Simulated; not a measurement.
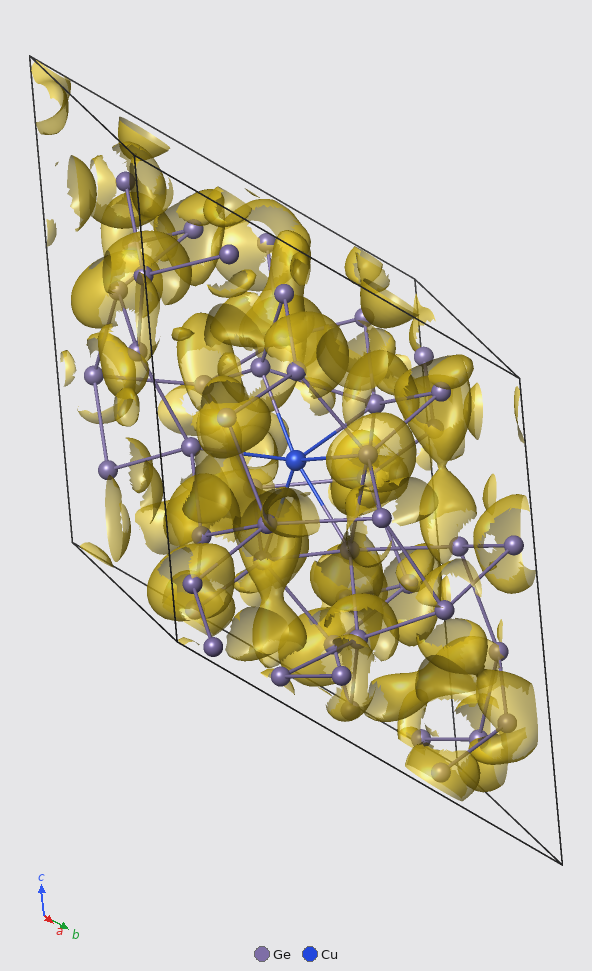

Interstitial Cu in Ge (48-site supercell, charge +1 at the neutral defect's positions). Change of density from the neutral defect, for each electron removed, positive where density is lost: yellow surfaces at +0.002, none at −0.002 1/Å³, in the supercell (defect at the centre) seen slightly off an axis (the regions close to the nuclei are left out). Cores are masked to 0.8 Å (Ge) and 0.9 Å (Cu).

Host space group P4_32_12; k mesh 2×2×2, Gaussian smearing of 0.05 eV; spin-polarised; the charge is compensated by a uniform background, with no correction for the cell's size. The whole host distorts in the relaxation (its database cell isn't a minimum at this level), so more than the defect changes. The Cu atom has relaxed 0.9 Å away from where it was put; distances are from its end position. The defect started at one place with small seeded moments; other sites and spin states weren't tried.

Level of theory: DFT PBE, scalar-relativistic, plane waves, PAW.

Core electrons are frozen (PAW), so the fields are smoothed inside the atomic spheres.

Does the defect hold the charge?

The map is the change of the whole density, so it holds the host's screening as well as the carrier: under 10 % of it stands above the even share that like atoms far from the site hold, and about 15 % lies on the seven atoms within 2.7 Å of the site, out of 49.
Shares are sums over atomic cells sized by the Bader volumes.
Neither charge state keeps a moment in this calculation; in the one with an odd electron count both spins share partly filled bands, which isn't shown to be the ground state.
The neutral cell has no gap at its Fermi level: its highest electrons sit in a partly filled band, so moments needn't be whole; PBE's narrow gaps, its spreading of carriers and the small cell can add to this.

Timing: 4 timed runs behind this (inputs of 48 to 49 atoms) took 7.8 s to 4.8 min of wall time each, on 8 threads of AMD EPYC 9R45 (Zen 5). Launch command: `dft run input.yaml --threads 8 --pin off --max-ram 16384MiB --backend cpu --events-out ev --progress --plain --runs-dir out`. The machines were shared with other jobs. The program was a development build.
